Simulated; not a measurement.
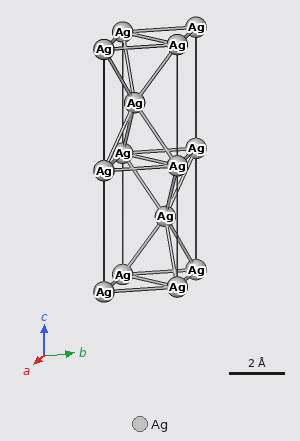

Phonons of solid Ag relaxed at 7 GPa, at the zone centre. Style: ball-and-stick. Shown: the cell of the calculation, slightly off an axis.

These are results of DFT LDA, scalar-relativistic, plane waves, PAW, not measurements.

The input:
```yaml
crystal:
  lattice:
    - [2.7865565316, 0.0, 0.0]
    - [-1.3932782658, 2.4132287455, 0.0]
    - [0.0, 0.0, 9.1181348407]
  atoms:
    - { symbol: Ag, position: [0.3333333333, 0.6666666667, 0.25] }
    - { symbol: Ag, position: [0.6666666667, 0.3333333333, 0.75] }
    - { symbol: Ag, position: [0.0, 0.0, 0.0] }
    - { symbol: Ag, position: [0.0, 0.0, 0.5] }
basis:
  ecutwfc: 420
kpoints:
  mp_grid: { grid: [18, 18, 6] }
hamiltonian:
  xc: lda
scf:
  occupations: { method: fermi_dirac, width: 0.15 }
output:
  eigenvalues: true
phonons:
  method: dfpt
  eigenvectors: true
```

Launched with:
```bash
dft run input.yaml --threads 1 --pin off --max-ram 3072MiB --backend cpu --events-out ev --progress --plain --runs-dir out
```

The frequencies depend somewhat on the k-mesh and the smearing.

Question: List the optical modes.

Answer: The calculation's cell holds 4 atoms, so there are 9 optical modes, in 6 levels. The optical modes span E₂g + E₂u + E₁u + B₁g + B₂u + A₂u. No level is unstable.

```json
{"level": "1", "symmetry": "E₂g", "frequency (cm⁻¹)": "60", "activity": "Raman-active"}
{"level": "2", "symmetry": "E₂u", "frequency (cm⁻¹)": "63", "activity": "silent"}
{"level": "3", "symmetry": "E₁u", "frequency (cm⁻¹)": "85", "activity": "infrared-active"}
{"level": "4", "symmetry": "B₁g", "frequency (cm⁻¹)": "153", "activity": "silent"}
{"level": "5", "symmetry": "B₂u", "frequency (cm⁻¹)": "155", "activity": "silent"}
{"level": "6", "symmetry": "A₂u", "frequency (cm⁻¹)": "212", "activity": "infrared-active"}
```

In this calculation the crystal has no gap, so free carriers would screen its infrared response.

The modes drawn as arrows (one member of each degenerate set):

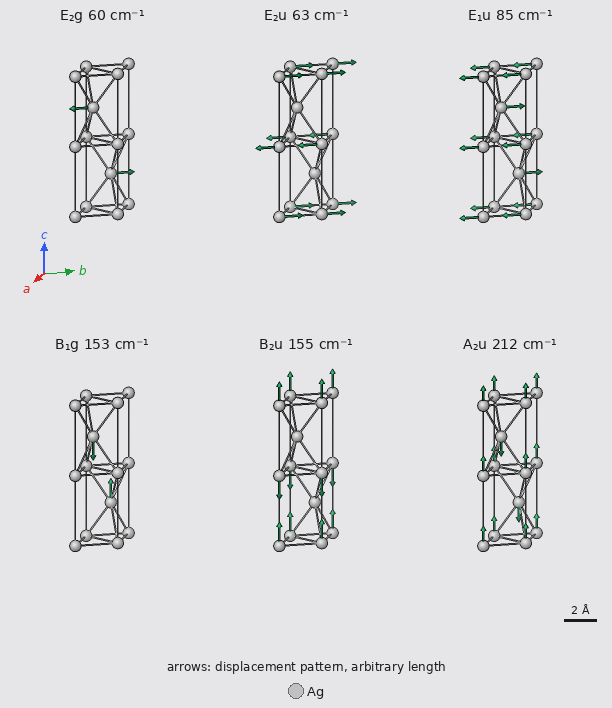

Cost: the LDA phonon run behind this needed 16 min (wall time) on one thread of Intel Xeon at 2.7 GHz, with a peak memory of 2.8 GiB. The host was shared, and the program was a development build.
